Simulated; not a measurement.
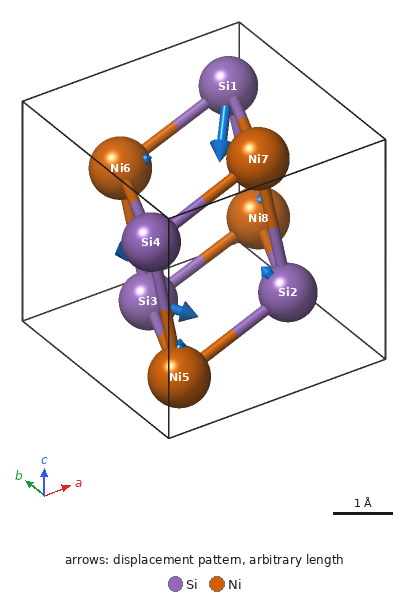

Phonons of crystalline SiNi, space group P2₁3 (No. 198), at the zone centre. The optical levels lie at 122 (×2), 153 (×3), 161, 186 (×3), 282 (×3), 284 (×2), 317 (×3), 334, 388 (×3) cm⁻¹. One mode is drawn. The blue arrows give the relative displacements of the atoms. A ball-and-stick model of the cell of the calculation, seen from a free direction.

Computed with DFT r2SCAN, scalar-relativistic, plane waves, PAW. Set-up: plane-wave cutoff 500 eV; k-point mesh 10 × 10 × 10; occupations gaussian; smearing width 0.15 eV; no spin polarisation.

To which level does it belong?

Answer. The level at 388 cm⁻¹. This is the T mode (triply degenerate; one member of the set is drawn), the highest optical level, infrared- and Raman-active by symmetry. It stretches the shortest Ni–Si bonds (2.33 Å); the kinetic energy is shared as Si 85 %, Ni 15 %. In this calculation the crystal has no gap, so free carriers would screen its infrared response.

Limits of the set-up: an element that often carries a moment was run without spin polarisation.

Run time: the r2SCAN phonon run behind this took 9.2 min of wall time on 2 threads of AMD EPYC 9R45 (Zen 5), with a peak memory of 2.4 GiB. Command: `dft run input.yaml --threads 2 --pin off --max-ram 5120MiB --backend cpu --events-out ev --progress --plain --runs-dir out`. The host was shared with other jobs. The program was a development build.
